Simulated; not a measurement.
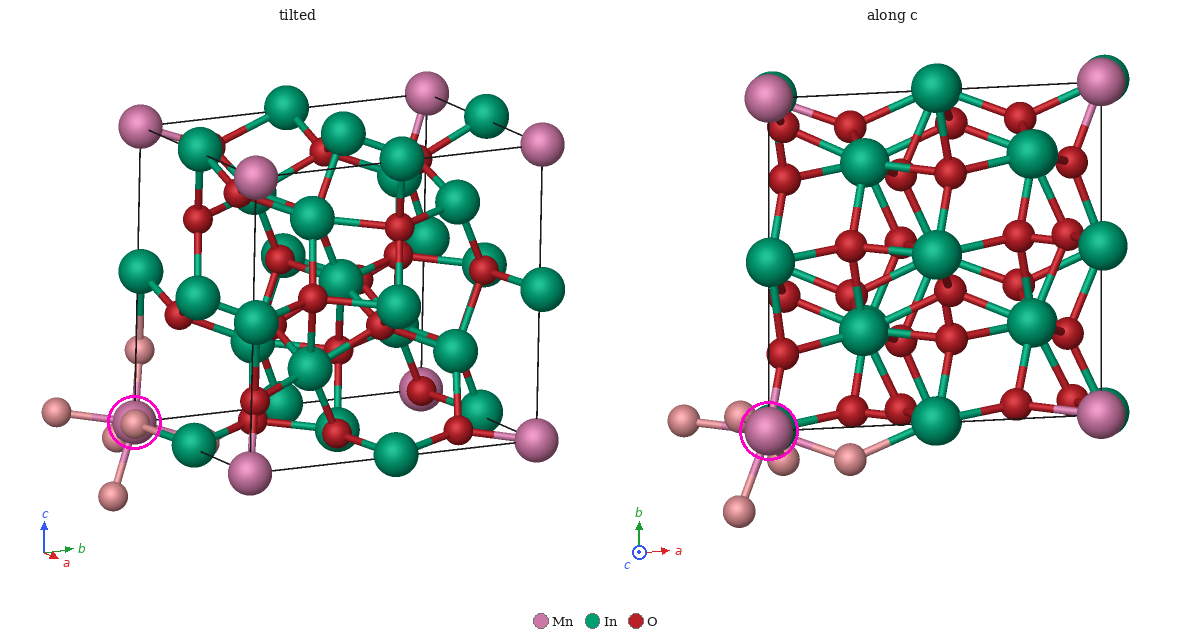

Crystal structure, ball-and-stick style, seen slightly off an axis and along the c axis. The wireframe shows the simulation cell. The neighbours of the ringed atom that lie outside the box are added in fainter colours.

Cell dimensions are a = 7.971 Å, b = 7.971 Å, c = 7.971 Å, α = 87.00°, β = 87.00°, γ = 87.00°.

Counted as bonded: In–O up to 2.68 Å, Mn–O up to 2.67 Å (cut-off distances).

The composition is MnIn15O24.

> What is the coordination of In?

Each In has six O at about 2.1 to 2.4 Å. Some metal-metal contacts may not be counted.

> Is the bonded network molecular, chain-like, layered or three-dimensional?

The bonds build a three-dimensional framework.

The model was built from a structure as deposited in the Crystallography Open Database, repeated into a supercell with a point defect put in. The atoms were relaxed in a fixed cell with DFT, PBE, plane-wave PAW, scalar-relativistic.

At this level of theory the run's own cell isn't at rest (compressed, at 6 GPa), so its distances can differ from those at equilibrium, the more so the softer the solid.

Time and hardware: the run behind this (40 atoms in its input) took 40 min of wall time on 4 threads of Arm Neoverse V1, with a peak memory of 4.3 GiB. The command was `dft run input.yaml --threads 4 --pin off --max-ram 10240MiB --backend cpu --events-out ev --progress --plain --runs-dir out`. The host was shared with other jobs. The program was a development build.
